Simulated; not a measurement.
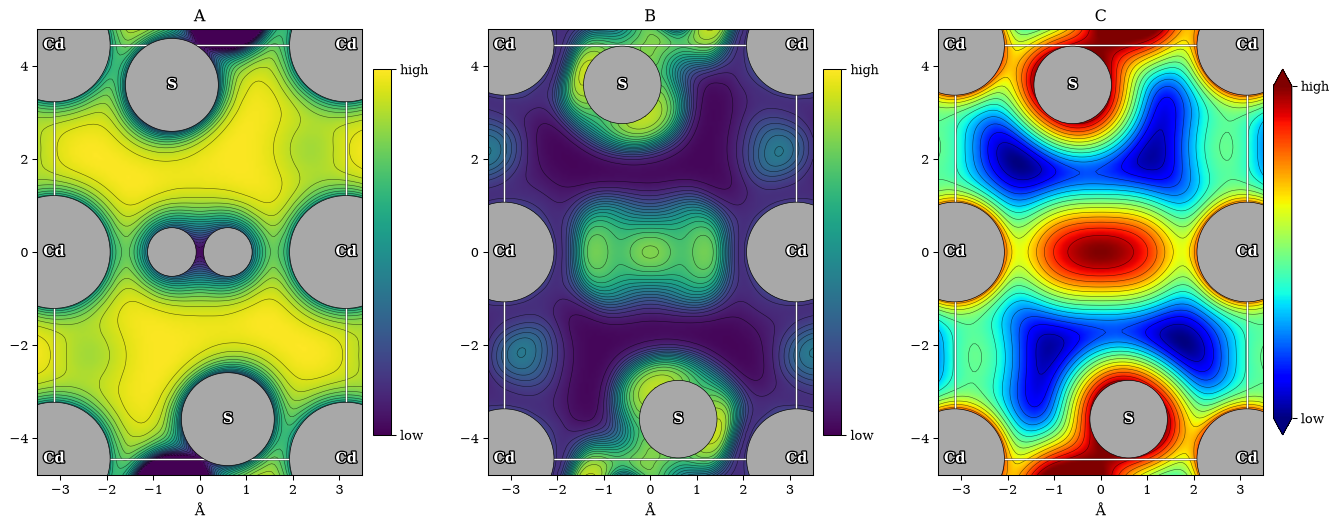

CdS2: 3 fields on the (011) plane of the conventional cell, with unlabelled colour scales. Grey discs cover the atomic cores.

Space group Pa-3; a cell that goes back to a database of computed crystals (as listed there, or changed since), not necessarily the ambient phase; started from the database structure prototype, which need not be the ambient phase.

Level of theory: DFT, PBEsol, plane waves, PAW.

The panels show electron localisation function, electrostatic potential energy of an electron and valence pseudo-density in some order. Assign them.

Answer. Panel A: electrostatic potential energy of an electron (low next to the atoms, rising into the space between them). Panel B: electron localisation function. Panel C: valence pseudo-density. From the grid: Cd–S (2.68 Å): ρ at the midpoint is about 0.32 e/Å³; the ELF peaks at about 0.90 in the valence shell of S, 0.8 Å from its nucleus, and drops to about 0.15 between the two atoms.

The PBEsol relaxation behind this (12 atoms in its input) took 11 s on 4 threads of Intel Xeon 6975P-C (Granite Rapids), with a peak memory of 0.88 GiB. The host was shared with other jobs. The program was a development build.
